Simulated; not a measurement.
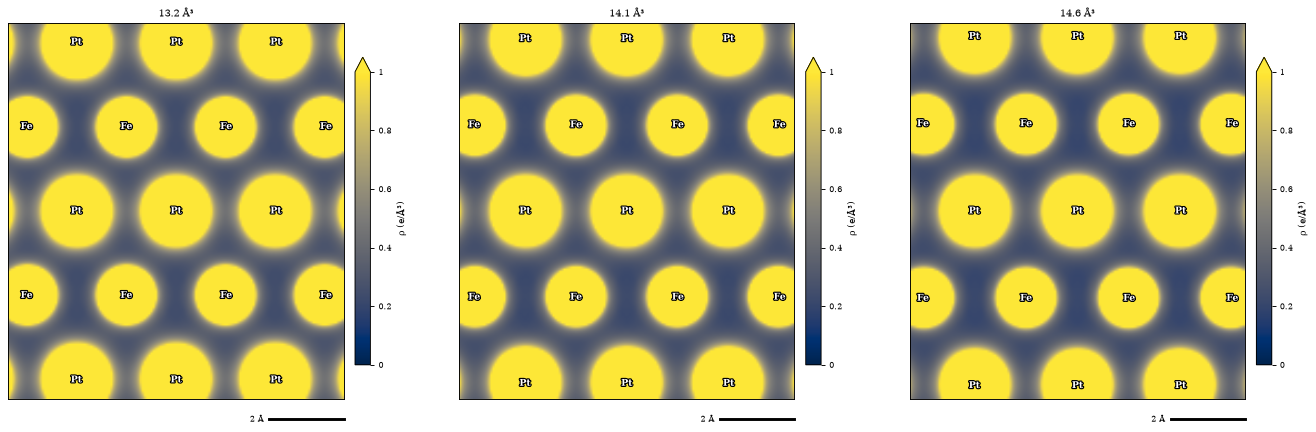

FePt. The valence electron density of cells scaled evenly to different volumes (given per atom above each panel), on the (011̄) plane of each (indices in the axes of the cell below), at one length scale and on one colour scale.

Spin-polarised.

These are results of Kohn-Sham DFT of a periodic cell, LDA, built-in PAW, not measurements.

The density is the valence pseudo-density of a PAW calculation; it isn't the true density close to the nuclei.

The largest cell:

```xyz
2
Lattice="2.7769 0.0000 0.0000 0.0000 2.7769 0.0000 0.0000 0.0000 3.7930" Properties=species:S:1:pos:R:3 pbc="T T T"
Pt    1.3885    1.3885    1.8965
Fe    0.0000    0.0000    0.0000
```

| volume (Å³/atom) | Fe–Pt contact in the plane (Å) | ρ at its midpoint (e/Å³) | pressure (GPa) | largest moment (μB) | 
| --- | --- | --- | --- | --- |
| 13.24 | 2.641 | 0.378 | −3.8 | 2.80 | 
| 14.07 | 2.695 | 0.343 | −16.3 | 2.90 | 
| 14.35 | 2.713 | ? | ? | ? | 
| 14.62 | 2.730 | 0.322 | −22.1 | 2.97 | 

**What values belong in the row with question marks?**

Over the known rows ln ρ falls by 1.80 per Å of Fe–Pt distance (a least-squares line), which gives 0.332 e/Å³ at 2.713 Å; the calculation gives 0.332 e/Å³. For the pressure, a straight line in volume between the neighbouring rows gives −19.3 GPa; the calculation gives −19.4. For the largest moment, a straight line in volume between the neighbouring rows gives 2.94 μB; the calculation gives 2.93.

Run times: 4 timed runs behind this (LDA single point; inputs of 2 atoms) took 4.6 to 4.8 s of wall time each, on 2 threads of Arm Neoverse V2. Launch command: `dft run input.yaml --threads 2 --pin off --max-ram 5632MiB --backend cpu --events-out ev --progress --plain --runs-dir out`. The hosts were shared, so the times are rough. The program was a development build.
